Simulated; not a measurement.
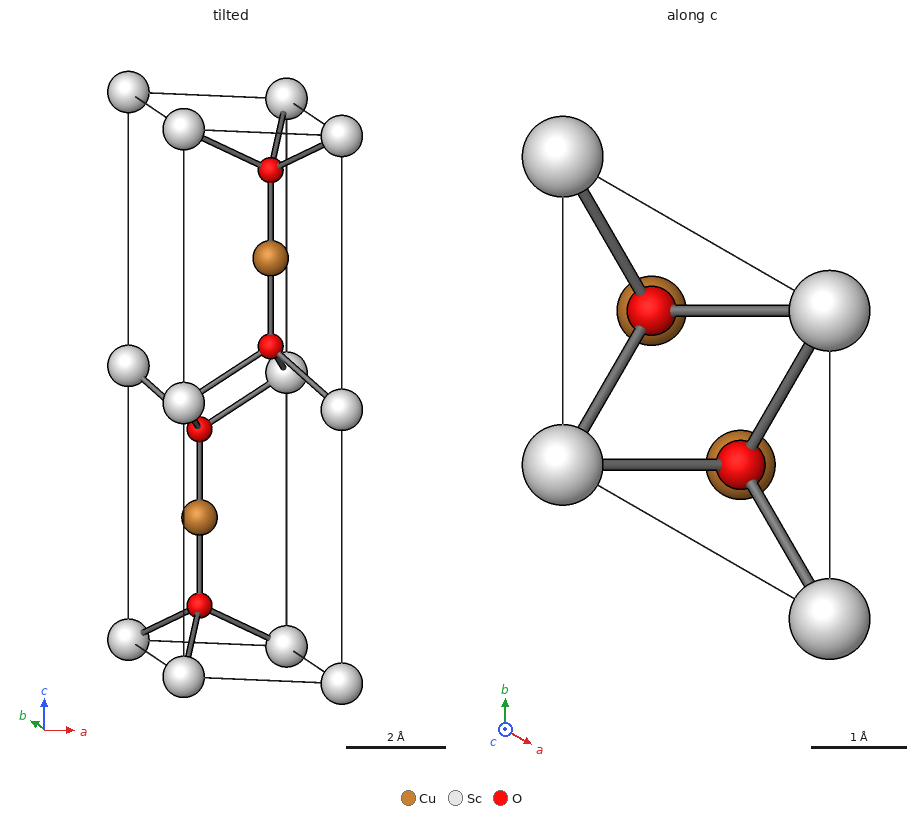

Structure drawing (ball-and-stick), viewed slightly off an axis and along the c axis. Thin lines show the conventional unit cell, with boundary atoms drawn in all their periodic places. Cell: a = 3.24 Å, b = 3.24 Å, c = 11.43 Å, α = 90.00°, β = 90.00°, γ = 120.00°.

Source of the structure: a measured structure from the Crystallography Open Database, scaled to 99.1 % of the listed volume. The structure drawn was relaxed with the program, DFT, PAW plane waves, PBE.

Q: What structure is drawn here?

A: Its composition is ScCuO2. The lattice is primitive hexagonal and the space group P6_3/mmc (No. 194). It belongs to the family called delafossite (2H) type. Content of the cell: 2 Sc, 2 Cu, 4 O (Z = 2). Each Cu has two O in a linear arrangement at about 1.8 Å. Each Sc has six O in a distorted octahedral arrangement at about 2.1 Å. O bonds to three Sc and one Cu in a distorted tetrahedral arrangement (about 2.1 Å to Sc, 1.8 Å to Cu). The bonds build a three-dimensional framework.

Method used: DFT, PAW plane waves, PBE. It ran with a basis cut at 420 eV, k-points on a 9×9×3 grid, Gaussian smearing of 0.25 eV, no spin polarisation.

Q: What is the band gap, if any?

A: A semiconductor at this level, with a gap of 2.41 eV on the k-mesh.

Q: How are the electrons shared out in a Bader analysis?

A: Sc +2.03 e; Cu +0.55 e; O -1.29 e.

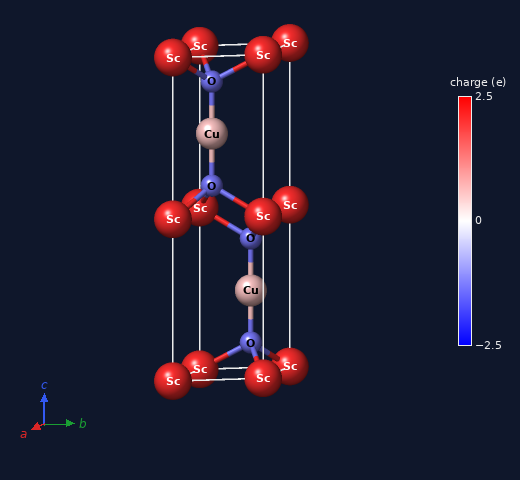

The atoms coloured by those charges. The run's cell of 8 atoms is drawn.

Q: Do the forces and the stress vanish for this geometry?

A: Yes. All forces vanish to within 0.01 eV/Å. The pressure is 0.0 GPa, close to zero.

Cost: the run behind this (8 atoms in its input) took 1.9 min (wall time) on 2 threads (processor not recorded). The command was `dft run input.yaml --threads 2 --pin off --max-ram 2560MiB --backend cpu --events-out ev --progress --plain --runs-dir out`. The program was a development build.
